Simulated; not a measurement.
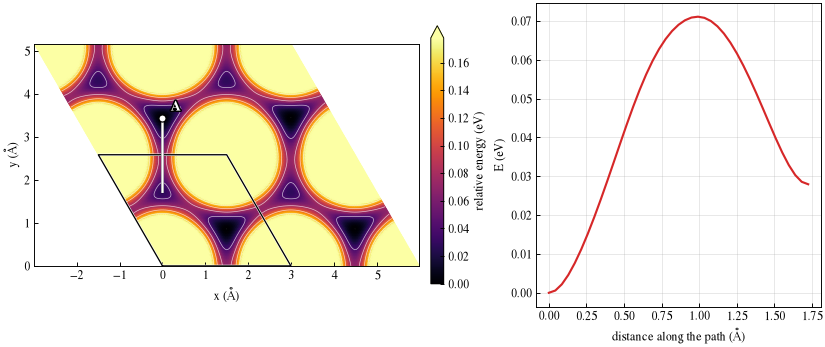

Si on a Ta(111) slab cut from the Fm-3m phase, its upper half relaxed before the scan (3 atoms of substrate and one adsorbate in a 1 × 1 cell). 
- Si is moved over the surface cell; relaxed at each place: the height of the adsorbate's atoms; substrate rigid; the origin of the map has the adsorbate above Ta3.
- Places are given modulo a cell vector. The map is drawn in real space over the plane of the surface.
- The grid has 6 × 6 points; 10 points were computed and 26 follow by symmetry.
- All energies are given in eV relative to the lowest grid point.
- With one adsorbate in each 1 × 1 cell, its nearest image is 3.0 Å away, so neighbouring adsorbates interact.
- These are results of DFT PBE, scalar-relativistic, plane waves, PAW, not measurements. Settings: cutoff 420 eV, k-mesh 9×9×1, gaussian smearing 0.1 eV, no spin polarisation.

Drawn: a smooth colour map with a few white contour lines, a line along the lowest path, the outline of one cell of the 2 × 2 shown, one colour for all values above the top of the scale, the energy along the path at the right, the start A. Between grid points the surface is interpolated.

**Describe the path and its barrier.**

The easiest path leads from the well at a threefold hollow over a third-layer Ta atom, (4/6, 2/6) of the cell vectors to the well at a threefold hollow over a second-layer Ta atom, (2/6, 4/6) of the cell vectors, about 0.028 eV higher. Its highest point lies about 0.071 eV above the bottom of the first well on the interpolated surface, at about (0.47, 0.95) of the cell vectors. Seen from the upper well the barrier is about 0.043 eV. This is the barrier on the constrained surface; relaxing the other coordinates would change it.

PAW datasets: the set soft_1.

Timing: the run behind this (4 atoms in its input) took 4.8 min on one thread of Intel Xeon Platinum 8259CL (Skylake/Cascade Lake). Command: `dft run input.yaml --threads 1 --pin off --max-ram 3072MiB --backend cpu --events-out ev --progress --plain --runs-dir out`. The host was shared with other jobs. The program was a development build.
